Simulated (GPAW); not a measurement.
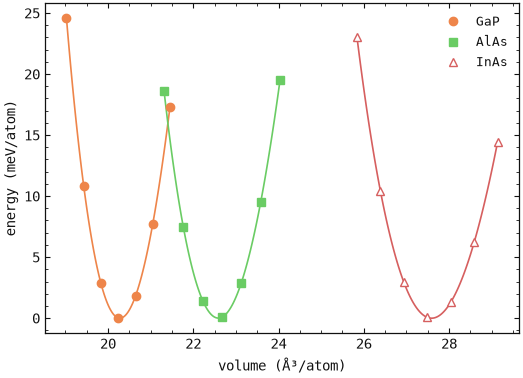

Plotted: energy against volume, with one curve for each compound, for AlAs, GaP and InAs (all in space group F-43m (No. 216)).

Computed with GPAW 26.7.0: PAW DFT in plane waves, on a grid or in atomic orbitals, no spin polarisation; energies at scaled volumes of the given cell, shape and fractions fixed, counted from the fit's minimum, third-order Birch-Murnaghan fit. Level: PBEsol with D3.

- occupations: Fermi–Dirac
- smearing width: 0.05 eV
- potentials: PAW data sets made by gpaw setup for the functional
- wave cutoff: 600 eV

Settings that differ: GaP: k mesh 8×8×8; AlAs: k mesh 8×8×8; InAs: k mesh 6×6×6.

Give the values behind the plot as a table.

GaP:
| volume (Å³/atom) | energy (meV/atom) |
| --- | --- |
| 19.03 | 24.56 |
| 19.43 | 10.82 |
| 19.84 | 2.84 |
| 20.24 | 0.01 |
| 20.65 | 1.81 |
| 21.05 | 7.73 |
| 21.45 | 17.33 |

AlAs:
| volume (Å³/atom) | energy (meV/atom) |
| --- | --- |
| 21.31 | 18.62 |
| 21.77 | 7.44 |
| 22.22 | 1.43 |
| 22.67 | 0.08 |
| 23.13 | 2.91 |
| 23.58 | 9.52 |
| 24.04 | 19.52 |

InAs:
| volume (Å³/atom) | energy (meV/atom) |
| --- | --- |
| 25.84 | 23.02 |
| 26.39 | 10.44 |
| 26.94 | 2.94 |
| 27.49 | 0.06 |
| 28.04 | 1.30 |
| 28.59 | 6.22 |
| 29.14 | 14.42 |

Timing: 3 timed runs behind this (PBEsol+D3 equation of state; inputs of 2 atoms) took 70 to 76 s of wall time each, on one thread of Arm Neoverse V1. The hosts were shared with other jobs.
